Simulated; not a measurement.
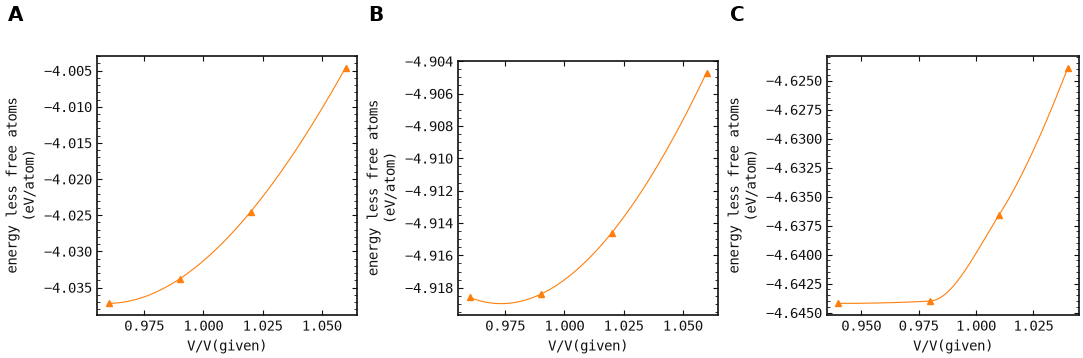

Each panel shows the energy less free atoms against V/V(given) for one of these solids: Ba₂HN, R-3m (No. 166), 24.0 Å³/atom; Li₂O, Fm-3m (No. 225), 8.2 Å³/atom; SrGaSiH, P3m1 (No. 156), 19.0 Å³/atom.

Method: periodic Kohn-Sham DFT of a crystal at fixed atoms, scaled to the stated factor times the given cell; pressure positive in compression, energy less spherical unpolarised free atoms. Level: PBEsol.

Match the panels to the solids.

Answer. A is SrGaSiH (energy less free atoms from −4.0372 eV/atom to −4.0046 eV/atom); B is Li₂O (energy less free atoms from −4.9186 eV/atom to −4.9047 eV/atom); C is Ba₂HN (energy less free atoms from −4.6442 eV/atom to −4.6239 eV/atom).

For Ba₂HN, limits of the calculation: no spin-orbit coupling on heavy atoms; the atomic fractions, and in a volume scan the shape, are frozen while scaling, which makes layered, chain and framework solids too stiff.

For SrGaSiH, limits of the calculation: small gap, it may come from the mesh; the volumes run don't bracket the minimum of the energy, so any equilibrium value is extrapolated; the atomic fractions, and in a volume scan the shape, are frozen while scaling, which makes layered, chain and framework solids too stiff.

Time and hardware: 12 timed runs behind this (inputs of 3 to 4 atoms) took 2.8 to 98 s of wall time each (median 35 s), on one thread of AMD EPYC 7R43 (Zen 3) or Intel Xeon 6975P-C (Granite Rapids). Launch command: `dft run input.yaml --threads 1 --pin off --max-ram 4096MiB --backend cpu --events-out ev --progress --plain --runs-dir out`. The hosts were shared, and the program was a development build.
